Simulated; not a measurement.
# Ru: geometry relaxation (part 2 of 2)

Continued. System: Ru (slab, 16 atoms in the cell). Method: DFT PBE+D3(BJ), scalar-relativistic, plane waves, PAW, no spin polarisation; cutoff 420 eV, 4×4×1 k-mesh, Gaussian smearing of 0.1 eV. The structure derives from an entry of the Crystallography Open Database. The input holds or restrains some coordinates. It belongs to a series of runs on one base structure; here: clean slab, lower planes held.

Geometry of the input (Å; fractional positions):
```
5.3952  0.0000  0.0000
-2.6976  4.6724  0.0000
0.0000  0.0000  22.3987
Ru 0.3333  0.1667  0.3572
Ru 0.3333  0.6667  0.3572
Ru 0.8333  0.1667  0.3572
Ru 0.8333  0.6667  0.3572
Ru 0.1667  0.3333  0.4524
Ru 0.1667  0.8333  0.4524
Ru 0.6667  0.3333  0.4524
Ru 0.6667  0.8333  0.4524
Ru 0.3333  0.1667  0.5476
Ru 0.3333  0.6667  0.5476
Ru 0.8333  0.1667  0.5476
Ru 0.8333  0.6667  0.5476
Ru 0.1667  0.3333  0.6428
Ru 0.1667  0.8333  0.6428
Ru 0.6667  0.3333  0.6428
Ru 0.6667  0.8333  0.6428
```

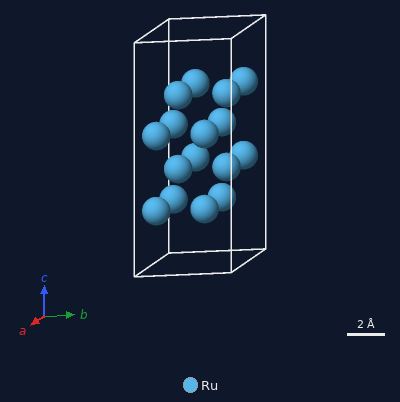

Fig. 1: The geometry at step 3 of the log (spheres-only view of the cell of the calculation, with the vacuum cut short, seen slightly off an axis).

**The program's output, continued**
```
--- Forces (eV/Å), atoms counted from 1 ---
  atom   1  Ru     0.00000000     0.00000000     0.61062849
  atom   2  Ru     0.00000000     0.00000000     0.61062849
  atom   3  Ru     0.00000000     0.00000000     0.61062849
  atom   4  Ru     0.00000000     0.00000000     0.61062849
  atom   5  Ru    -0.00000000    -0.00000000    -0.60506583
  atom   6  Ru    -0.00000000    -0.00000000    -0.60506583
  atom   7  Ru    -0.00000000     0.00000000    -0.60506583
  atom   8  Ru    -0.00000000    -0.00000000    -0.60506583
  atom   9  Ru    -0.00000000     0.00000000    -0.01234714
  atom  10  Ru     0.00000000     0.00000000    -0.01234714
  atom  11  Ru     0.00000000     0.00000000    -0.01234714
  atom  12  Ru     0.00000000     0.00000000    -0.01234714
  atom  13  Ru     0.00000000    -0.00000000     0.00682651
  atom  14  Ru     0.00000000    -0.00000000     0.00682651
  atom  15  Ru    -0.00000000    -0.00000000     0.00682651
  atom  16  Ru     0.00000000    -0.00000000     0.00682651
  max |Σ_I F_I| component: 1.68e-4 eV/Å
--- Band table (eV) ---
  k-point 0: bands = ["-67.2131", "-67.0909", "-67.0719", "-67.0719", "-67.0719", "-66.9973", "-66.9973", "-66.9973", "-66.6895", "-66.6318", "-66.5883", "-66.5883", "-66.5883", "-66.5277", "-66.5277", "-66.5277", "-37.6134", "-37.6134", "-37.6134", "-37.5784", "-37.5284", "-37.5284", "-37.5284", "-37.2267", "-37.2267", "-37.2267", "-37.1282", "-37.1227", "-37.1227", "-37.1227", "-36.9778", "-36.9778", "-36.9778", "-36.8659", "-36.8659", "-36.8659", "-36.8233", "-36.8233", "-36.8233", "-36.7647", "-36.7647", "-36.7524", "-36.7524", "-36.7524", "-36.6557", "-36.6557", "-36.5958", "-36.5745", "-36.5745", "-36.5745", "-36.5129", "-36.5129", "-36.5129", "-36.4579", "-36.4077", "-36.4077", "-36.4077", "-36.3531", "-36.3531", "-36.3531", "-36.2377", "-36.2377", "-36.1799", "-36.1799", "-1.5263", "-0.3382", "-0.1314", "-0.1314", "-0.1314", "-0.0346", "-0.0346", "-0.0346", "0.0663", "0.1263", "0.1263", "0.1263", "0.4072", "0.9449", "0.9449", "0.9449", "1.3809", "1.3809", "1.3809", "1.4736", "1.4736", "1.4736", "2.1971", "2.1971", "2.1971", "3.1525", "3.1525", "3.2909", "3.2909", "3.2909", "3.3419", "3.3419", "3.3972", "3.4131", "3.4131", "3.4131", "3.4975", "3.9316", "3.9316", "4.0731", "4.0731", "4.2553", "4.5196", "4.5196", "4.5196", "4.6554", "4.6554", "4.6554", "5.0298", "5.0298", "5.0298", "5.2092", "5.2092", "6.1150", "6.2069", "6.2069", "6.2121", "6.2121", "6.2121", "6.2287", "6.2287", "6.2287", "7.0473", "7.0473", "7.1187", "7.1187", "7.1187", "7.1902", "7.2428", "7.2428", "7.4575", "7.4575", "7.4575", "7.4820", "7.4820", "7.4820", "7.6842", "7.6842", "7.6842", "8.0982", "8.0982", "8.0982", "8.1532", "8.1532", "8.1532", "8.4959", "8.4959", "8.4959", "9.3340", "9.3340"]
  k-point 1: bands = ["-67.1933", "-67.0938", "-67.0766", "-67.0720", "-67.0720", "-67.0102", "-66.9973", "-66.9973", "-66.6748", "-66.6167", "-66.6032", "-66.5883", "-66.5883", "-66.5431", "-66.5277", "-66.5277", "-37.5531", "-37.5531", "-37.5384", "-37.5098", "-37.4777", "-37.4777", "-37.4536", "-37.2295", "-37.2130", "-37.2130", "-37.1394", "-37.1080", "-37.1080", "-37.0555", "-37.0161", "-37.0161", "-36.9476", "-36.9108", "-36.9108", "-36.8616", "-36.8167", "-36.8167", "-36.8053", "-36.7985", "-36.7971", "-36.7958", "-36.7323", "-36.7323", "-36.7174", "-36.6799", "-36.5671", "-36.5671", "-36.5549", "-36.5534", "-36.5059", "-36.5059", "-36.5050", "-36.4782", "-36.4629", "-36.4629", "-36.4106", "-36.4106", "-36.3831", "-36.3393", "-36.3281", "-36.2853", "-36.2629", "-36.2056", "-0.9853", "0.0470", "0.1566", "0.2333", "0.2718", "0.2718", "0.3292", "0.3292", "0.4608", "0.5094", "0.5305", "0.5305", "0.9278", "1.1440", "1.3719", "1.3719", "1.5866", "1.6166", "1.6166", "1.7079", "1.7292", "1.7292", "2.3211", "2.4075", "2.4075", "2.6295", "2.8449", "2.9779", "2.9809", "2.9809", "3.3760", "3.4456", "3.4523", "3.4523", "3.5525", "3.5763", "3.6666", "3.6733", "3.9133", "3.9133", "4.0384", "4.2061", "4.2437", "4.2868", "4.3852", "4.3852", "4.4252", "4.4441", "4.5650", "4.7965", "4.7965", "4.8051", "5.1667", "5.2927", "5.3150", "5.3150", "5.4736", "5.6916", "5.6916", "5.7468", "6.0059", "6.0908", "6.0908", "6.0959", "6.4701", "6.6669", "6.7013", "6.7013", "6.7735", "6.8041", "6.8617", "6.8617", "7.0337", "7.1347", "7.2293", "7.2293", "7.2295", "7.2651", "7.3755", "7.3854", "7.5043", "7.5043", "7.7637", "7.7637", "7.7804", "8.2469", "9.0146", "9.5263", "9.7524", "9.7524"]
  k-point 2: bands = ["-67.1445", "-67.1445", "-67.0721", "-67.0721", "-67.0427", "-67.0427", "-66.9973", "-66.9973", "-66.6391", "-66.6391", "-66.5883", "-66.5883", "-66.5800", "-66.5800", "-66.5277", "-66.5277", "-37.4635", "-37.4635", "-37.4472", "-37.4472", "-37.4172", "-37.4172", "-37.2752", "-37.2752", "-37.2431", "-37.2431", "-37.0905", "-37.0905", "-37.0880", "-37.0880", "-37.0255", "-37.0255", "-37.0019", "-37.0019", "-36.9536", "-36.9536", "-36.8734", "-36.8734", "-36.7658", "-36.7658", "-36.7389", "-36.7389", "-36.6928", "-36.6928", "-36.6174", "-36.6174", "-36.5715", "-36.5715", "-36.5614", "-36.5614", "-36.5320", "-36.5320", "-36.5211", "-36.5211", "-36.5064", "-36.5064", "-36.4793", "-36.4793", "-36.4610", "-36.4610", "-36.3233", "-36.3233", "-36.2672", "-36.2672", "0.0574", "0.0574", "0.6930", "0.6930", "0.7324", "0.7324", "0.9330", "0.9330", "0.9614", "0.9614", "1.3770", "1.3770", "1.5224", "1.5224", "1.5428", "1.5428", "1.8118", "1.8118", "1.8847", "1.8847", "2.1801", "2.1801", "2.3322", "2.3322", "2.4882", "2.4882", "2.6276", "2.6276", "2.8916", "2.8916", "3.1841", "3.1841", "3.2270", "3.2270", "3.4860", "3.4860", "3.7985", "3.7985", "3.9260", "3.9260", "3.9892", "3.9892", "4.0497", "4.0497", "4.1362", "4.1362", "4.1811", "4.1811", "4.2813", "4.2813", "4.3686", "4.3686", "4.3892", "4.3892", "4.4112", "4.4112", "5.0220", "5.0220", "5.3424", "5.3424", "5.4438", "5.4438", "5.4723", "5.4723", "5.9797", "5.9797", "6.0500", "6.0500", "6.0911", "6.0911", "6.2143", "6.2143", "6.4000", "6.4000", "7.0033", "7.0033", "7.0343", "7.0343", "7.5763", "7.5763", "7.5905", "7.5905", "7.6505", "7.6505", "7.7459", "7.7459", "9.8705", "9.8705", "10.0594", "10.0594"]
  k-point 3: bands = ["-67.1590", "-67.1089", "-67.1089", "-67.0564", "-67.0525", "-67.0195", "-67.0195", "-66.9885", "-66.6496", "-66.6138", "-66.6138", "-66.5907", "-66.5778", "-66.5539", "-66.5539", "-66.5168", "-37.4762", "-37.4711", "-37.4127", "-37.4120", "-37.4120", "-37.3908", "-37.3908", "-37.2738", "-37.2088", "-37.2068", "-37.2068", "-37.1422", "-37.0698", "-37.0294", "-37.0198", "-37.0023", "-37.0023", "-36.9557", "-36.9557", "-36.9162", "-36.8574", "-36.8432", "-36.8432", "-36.7655", "-36.7444", "-36.7268", "-36.7120", "-36.7120", "-36.6520", "-36.6520", "-36.6088", "-36.5734", "-36.5632", "-36.5528", "-36.5353", "-36.5353", "-36.5179", "-36.5028", "-36.4954", "-36.4954", "-36.4814", "-36.4231", "-36.4035", "-36.4035", "-36.3492", "-36.3492", "-36.3185", "-36.2621", "-0.0920", "0.5606", "0.5606", "0.5883", "0.7969", "0.7969", "0.8945", "1.0181", "1.0471", "1.0555", "1.0555", "1.3697", "1.4448", "1.4448", "1.6246", "1.7545", "1.9124", "1.9247", "1.9247", "1.9435", "2.0088", "2.0088", "2.0955", "2.2211", "2.5365", "2.5365", "2.5457", "2.6189", "3.0294", "3.0294", "3.0542", "3.0811", "3.0978", "3.2616", "3.2616", "3.2710", "3.3858", "3.6366", "3.6366", "3.7747", "3.8306", "3.8450", "3.9831", "3.9831", "4.0766", "4.2386", "4.2386", "4.2896", "4.3612", "4.3654", "4.3654", "4.4138", "4.4986", "4.5977", "4.5977", "4.8118", "5.0007", "5.0987", "5.3497", "5.4929", "5.4929", "5.5300", "5.5410", "5.8101", "5.8101", "5.9180", "6.1450", "6.1450", "6.3291", "6.6788", "6.7007", "6.7007", "6.7230", "6.7784", "6.8787", "7.1079", "7.1079", "7.2328", "7.2634", "7.2634", "7.4624", "7.4791", "7.5430", "7.6312", "7.6312", "8.0827", "8.0827", "8.8424", "8.8424", "9.4693"]
--- Relaxed structure (4 steps of the walk, 4 accepted, 0 SCFs on fresh bases) ---
  F+E_penalty+E_count = -94058.01992887 eV   max|allowed force component| = 1.235e-2 eV/Å
  atoms:
    - { symbol: Ru, position: [0.33333333333333337, 0.16666666666666666, 0.3571631549] }
    - { symbol: Ru, position: [0.33333333333333337, 0.6666666666666666, 0.3571631549] }
    - { symbol: Ru, position: [0.8333333333333334, 0.16666666666666666, 0.3571631549] }
    - { symbol: Ru, position: [0.8333333333333333, 0.6666666666666666, 0.3571631549] }
    - { symbol: Ru, position: [0.16666666666666669, 0.33333333333333337, 0.4523877183] }
    - { symbol: Ru, position: [0.16666666666666666, 0.8333333333333335, 0.4523877183] }
    - { symbol: Ru, position: [0.6666666666666666, 0.33333333333333337, 0.4523877183] }
    - { symbol: Ru, position: [0.6666666666666667, 0.8333333333333334, 0.4523877183] }
    - { symbol: Ru, position: [0.33333333333333337, 0.16666666666666666, 0.5482486492916087] }
    - { symbol: Ru, position: [0.33333333333333337, 0.6666666666666666, 0.5482486492916087] }
    - { symbol: Ru, position: [0.8333333333333334, 0.16666666666666666, 0.5482486492916087] }
    - { symbol: Ru, position: [0.8333333333333333, 0.6666666666666666, 0.5482486492916087] }
    - { symbol: Ru, position: [0.16666666666666669, 0.33333333333333337, 0.6405127188280169] }
    - { symbol: Ru, position: [0.16666666666666666, 0.8333333333333335, 0.6405127188280169] }
    - { symbol: Ru, position: [0.6666666666666666, 0.33333333333333337, 0.6405127188280169] }
    - { symbol: Ru, position: [0.6666666666666667, 0.8333333333333334, 0.6405127188280169] }
```

**Trajectory as extended XYZ (Å, eV, eV/Å), 4 frames, from step=1 to step=4**
```
16
Lattice="5.3952 0.0000 0.0000 -2.6976 4.6724 0.0000 0.0000 0.0000 22.3987" Properties=species:S:1:pos:R:3:forces:R:3 step=1 energy=-94057.93698
Ru    1.3488    0.7787    8.0000    0.0000   0.0000   0.5968
Ru    0.0000    3.1149    8.0000    0.0000   0.0000   0.5968
Ru    4.0464    0.7787    8.0000    0.0000   0.0000   0.5968
Ru    2.6976    3.1149    8.0000    0.0000   0.0000   0.5968
Ru    0.0000    1.5575   10.1329    0.0000   0.0000  -0.6291
Ru   -1.3488    3.8936   10.1329    0.0000   0.0000  -0.6291
Ru    2.6976    1.5575   10.1329    0.0000   0.0000  -0.6291
Ru    1.3488    3.8936   10.1329    0.0000   0.0000  -0.6291
Ru    1.3488    0.7787   12.2658    0.0000   0.0000   0.6291
Ru    0.0000    3.1149   12.2658    0.0000   0.0000   0.6291
Ru    4.0464    0.7787   12.2658    0.0000   0.0000   0.6291
Ru    2.6976    3.1149   12.2658    0.0000   0.0000   0.6291
Ru    0.0000    1.5575   14.3987    0.0000   0.0000  -0.5968
Ru   -1.3488    3.8936   14.3987    0.0000   0.0000  -0.5968
Ru    2.6976    1.5575   14.3987    0.0000   0.0000  -0.5968
Ru    1.3488    3.8936   14.3987    0.0000   0.0000  -0.5968
16
Lattice="5.3952 0.0000 0.0000 -2.6976 4.6724 0.0000 0.0000 0.0000 22.3987" Properties=species:S:1:pos:R:3:forces:R:3 step=2 energy=-94057.99730
Ru    1.3488    0.7787    8.0000    0.0000   0.0000   0.5967
Ru    0.0000    3.1149    8.0000    0.0000   0.0000   0.5967
Ru    4.0464    0.7787    8.0000    0.0000   0.0000   0.5967
Ru    2.6976    3.1149    8.0000    0.0000   0.0000   0.5967
Ru    0.0000    1.5575   10.1329    0.0000   0.0000  -0.6974
Ru   -1.3488    3.8936   10.1329    0.0000   0.0000  -0.6974
Ru    2.6976    1.5575   10.1329    0.0000   0.0000  -0.6974
Ru    1.3488    3.8936   10.1329    0.0000   0.0000  -0.6974
Ru    1.3488    0.7787   12.2724    0.0000   0.0000  -0.2561
Ru    0.0000    3.1149   12.2724    0.0000   0.0000  -0.2561
Ru    4.0464    0.7787   12.2724    0.0000   0.0000  -0.2561
Ru    2.6976    3.1149   12.2724    0.0000   0.0000  -0.2561
Ru    0.0000    1.5575   14.3094    0.0000   0.0000   0.3565
Ru   -1.3488    3.8936   14.3094    0.0000   0.0000   0.3565
Ru    2.6976    1.5575   14.3094    0.0000   0.0000   0.3565
Ru    1.3488    3.8936   14.3094    0.0000   0.0000   0.3565
16
Lattice="5.3952 0.0000 0.0000 -2.6976 4.6724 0.0000 0.0000 0.0000 22.3987" Properties=species:S:1:pos:R:3:forces:R:3 step=3 energy=-94058.01993
Ru    1.3488    0.7787    8.0000    0.0000   0.0000   0.6107
Ru    0.0000    3.1149    8.0000    0.0000   0.0000   0.6107
Ru    4.0464    0.7787    8.0000    0.0000   0.0000   0.6107
Ru    2.6976    3.1149    8.0000    0.0000   0.0000   0.6107
Ru    0.0000    1.5575   10.1329    0.0000   0.0000  -0.6052
Ru   -1.3488    3.8936   10.1329    0.0000   0.0000  -0.6052
Ru    2.6976    1.5575   10.1329    0.0000   0.0000  -0.6052
Ru    1.3488    3.8936   10.1329    0.0000   0.0000  -0.6052
Ru    1.3488    0.7787   12.2801    0.0000   0.0000  -0.0123
Ru    0.0000    3.1149   12.2801    0.0000   0.0000  -0.0123
Ru    4.0464    0.7787   12.2801    0.0000   0.0000  -0.0123
Ru    2.6976    3.1149   12.2801    0.0000   0.0000  -0.0123
Ru    0.0000    1.5575   14.3467    0.0000   0.0000   0.0072
Ru   -1.3488    3.8936   14.3467    0.0000   0.0000   0.0072
Ru    2.6976    1.5575   14.3467    0.0000   0.0000   0.0072
Ru    1.3488    3.8936   14.3467    0.0000   0.0000   0.0072
16
Lattice="5.3952 0.0000 0.0000 -2.6976 4.6724 0.0000 0.0000 0.0000 22.3987" Properties=species:S:1:pos:R:3:forces:R:3 step=4 energy=-94058.01993
Ru    1.3488    0.7787    8.0000    0.0000   0.0000   0.6106
Ru    0.0000    3.1149    8.0000    0.0000   0.0000   0.6106
Ru    4.0464    0.7787    8.0000    0.0000   0.0000   0.6106
Ru    2.6976    3.1149    8.0000    0.0000   0.0000   0.6106
Ru    0.0000    1.5575   10.1329    0.0000   0.0000  -0.6051
Ru   -1.3488    3.8936   10.1329    0.0000   0.0000  -0.6051
Ru    2.6976    1.5575   10.1329    0.0000   0.0000  -0.6051
Ru    1.3488    3.8936   10.1329    0.0000   0.0000  -0.6051
Ru    1.3488    0.7787   12.2801    0.0000   0.0000  -0.0123
Ru    0.0000    3.1149   12.2801    0.0000   0.0000  -0.0123
Ru    4.0464    0.7787   12.2801    0.0000   0.0000  -0.0123
Ru    2.6976    3.1149   12.2801    0.0000   0.0000  -0.0123
Ru    0.0000    1.5575   14.3467    0.0000   0.0000   0.0068
Ru   -1.3488    3.8936   14.3467    0.0000   0.0000   0.0068
Ru    2.6976    1.5575   14.3467    0.0000   0.0000   0.0068
Ru    1.3488    3.8936   14.3467    0.0000   0.0000   0.0068
```

**Key numbers**

```csv
quantity,value
outcome,converged under the restraints of the input
electrons treated,256
free energy,−94058.0199 eV
"work function, top face",4.97 eV
"work function, bottom face",5.00 eV
Fermi energy,6.061 eV
gap on the k-point mesh,none (metallic)
final volume,564.63 Å³
work function (upper face),4.97 eV
"largest force (length of the vector) at the end, held atoms and coordinates included",0.611 eV/Å
hardware,"8 threads of Arm Neoverse V2, 24 GiB of memory available, shared host"
wall time,16 s (CPU time 2 min)
peak memory,1.5 GiB
```
